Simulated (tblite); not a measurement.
## Single-point calculation, with input and output: GaP

GaP (4 atoms in the cell), computed with with the settings of its input (tblite 0.8.0).

The structure derives from a Materials Project entry. Some settings of this run were made unusual or wrong on purpose. The geometry comes from this level: r2SCAN.

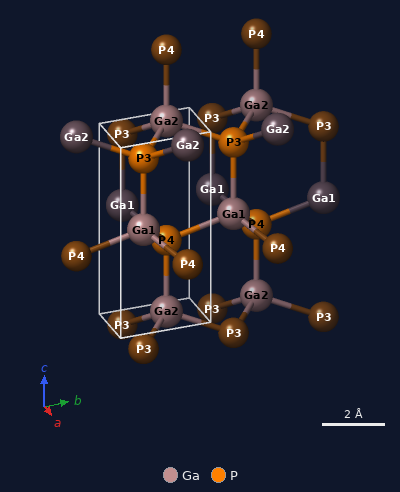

**Figure 1.** The structure (ball-and-stick view of the cell of the calculation, repeated 1 × 2 × 1, seen slightly off an axis; neighbours outside the cell are drawn fainter; atoms are numbered from 1 in the order of the input).

The input:
```python
import json
from ase import Atoms
from ase.build import make_supercell
from ase.units import Bohr, GPa, Hartree
from tblite.interface import Calculator

atoms = Atoms(['Ga', 'Ga', 'P', 'P'],
              cell=[[3.842119, 0.0, -0.0], [-1.92106, 3.327373, -0.0], [-0.0, -0.0, 6.336962]],
              scaled_positions=[[0.666667, 0.333333, 0.50009], [0.333333, 0.666667, 9e-05], [0.666667, 0.333333, 0.87391], [0.333333, 0.666667, 0.37391]],
              pbc=True)
cluster = make_supercell(atoms, [[1, 0, 0], [0, 1, 0], [0, 0, 1]])
calc = Calculator('GFN2-xTB', cluster.numbers, cluster.positions / Bohr, lattice=cluster.cell[:] / Bohr, periodic=cluster.pbc)
calc.set('temperature', 0.02 / Hartree)
calc.set('max-iter', 150)
res = calc.singlepoint()
levels = res.get('orbital-energies') * Hartree
nv = round(res.get('orbital-occupations').sum() / 2)
cells = len(cluster) // len(atoms)
out = {'energy_per_cell': res.get('energy') * Hartree / cells, 'homo': levels[nv - 1], 'lumo': levels[nv],
       'stress': (-res.get('virial') * Hartree / cluster.get_volume() / GPa).tolist(), 'charges': res.get('charges')[:len(atoms)].tolist(), 'electrons': 2 * nv / cells}
json.dump(out, open('results.json', 'w'))
for key, value in out.items():
    print(key, value)
```

Machine: 1 thread of Arm Neoverse N1, 16 GiB of memory available, shared host.

Run as:
```bash
python run.py
```

Output:
```
------------------------------------------------------------
  cycle        total energy    energy error   density error
------------------------------------------------------------
      1     -6.254575536722  -6.2916211E+00   4.7187635E-01
      2     -6.922074456118  -6.6749892E-01   5.4050145E-01
      3     -6.957558982534  -3.5484526E-02   3.5062807E-01
      4     -6.968833301333  -1.1274319E-02   1.0013573E-01
      5     -6.965405963468   3.4273379E-03   1.3555440E-01
      6     -6.941900380445   2.3505583E-02   1.0739068E-01
      7     -6.969693549714  -2.7793169E-02   9.0410386E-02
      8     -6.968852028858   8.4152086E-04   3.7275190E-02
      9     -6.974667749196  -5.8157203E-03   1.3250868E-02
     10     -6.975281254840  -6.1350564E-04   9.5041490E-03
     11     -6.975295069358  -1.3814518E-05   8.4969209E-03
     12     -6.975289969654   5.0997036E-06   1.1971155E-03
     13     -6.975298047469  -8.0778150E-06   5.8305257E-04
     14     -6.975298100429  -5.2959668E-08   1.0906548E-04
     15     -6.975298153717  -5.3288052E-08   1.4558110E-04
     16     -6.975298158264  -4.5466972E-09   5.6657936E-05
     17     -6.975298159430  -1.1659917E-09   5.4845587E-06
------------------------------------------------------------

 total:                                   0.663 sec
energy_per_cell -189.80753085129558
homo -9.055161344982325
lumo -6.387719536996702
stress [[40.52764549722422, 2.589165409371316e-05, 1.3343912018641668e-06], [2.5891654094050556e-05, 40.52767260392259, -8.000286986722486e-07], [1.334391201671232e-06, -8.000286987117849e-07, -10.574077366063609]]
charges [0.4462720908559422, 0.44621817105182615, -0.4462117101662942, -0.44627855174146563]
electrons 16.0
```

Outcome:

```json
{"quantity": "outcome", "value": "converged"}
{"quantity": "space group (tolerance 0.01 Å)", "value": "P6₃mc (186)"}
{"quantity": "electrons treated", "value": "16"}
{"quantity": "total energy", "value": "−189.8075 eV"}
{"quantity": "band gap", "value": "2.67 eV"}
{"quantity": "pressure", "value": "23.49 GPa"}
{"quantity": "wall time", "value": "1.6 s"}
{"quantity": "peak memory", "value": "0.086 GiB"}
```

Some settings of this run were drawn to be unusual or wrong. It converged; results that depend on the unusual settings are not reference values.
